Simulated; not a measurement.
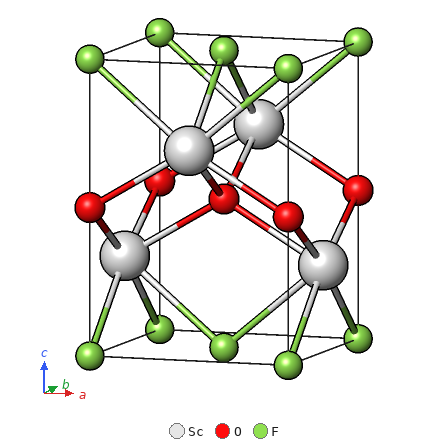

System: ScOF, space group P4/nmm (No. 129). The picture shows the cell.

Input of the run:
```
crystal:
  lattice:
    - [3.577565256, 0.0, 0.0]
    - [0.0, 3.577565256, 0.0]
    - [0.0, 0.0, 5.0946058735]
  atoms:
    - { symbol: Sc, position: [0.5, 0.0, 0.7072305281] }
    - { symbol: Sc, position: [0.0, 0.5, 0.2927694719] }
    - { symbol: O, position: [0.0, 0.0, 0.5] }
    - { symbol: O, position: [0.5, 0.5, 0.5] }
    - { symbol: F, position: [0.5, 0.5, 0.0] }
    - { symbol: F, position: [0.0, 0.0, 0.0] }
kpoints:
  mp_grid: { grid: [6, 6, 4] }
hamiltonian:
  xc: pbesol
scf:
  occupations: { method: fixed }
phonons:
  method: dfpt
  dielectric: true
  qpoints: [[0, 0, 0]]
  rigid_motions: translations
```

Launched with:
```bash
dft run input.yaml --threads 4 --pin off --max-ram 5529MiB --backend cpu --events-out ev --progress --plain --runs-dir out
```

Method: Born effective charges by linear response at the zone centre, in units of the proton charge, Cartesian axes of the given cell; DFT, PBEsol, plane waves, PAW. Level: PBEsol, no spin polarisation.

periodic directions 3; potentials PAW; wave cutoff 420 eV; k mesh 6×6×4.

Describe the result: the mean Born effective charge of each atom. The cases: Sc 1; Sc 2; O 1; O 2; F 1; F 2.

Sc 1 and Sc 2 share the largest size, 3.76 e, and the charges add up to 0.00 e. O 1 and O 2 are equally anisotropic; for O 1: its diagonal components run from −2.77 to −1.54 e. The Born charge xx, in e, is 4.046 for Sc 1, 4.046 for Sc 2, −2.770 for O 1, −2.770 for O 2, −1.277 for F 1 and −1.277 for F 2. The Born charge zz, in e, is 3.193 for Sc 1, 3.193 for Sc 2, −1.542 for O 1, −1.542 for O 2, −1.651 for F 1 and −1.651 for F 2.

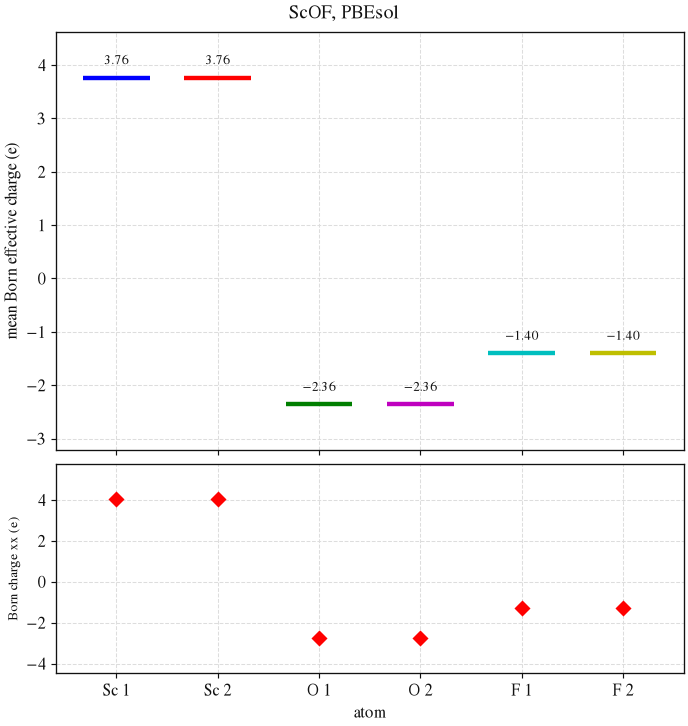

Time and hardware: the PBEsol phonon run behind this took 68 s of wall time on 4 threads of Arm Neoverse N1, with a peak memory of 0.8 GiB. The host was shared, and the program was a development build.
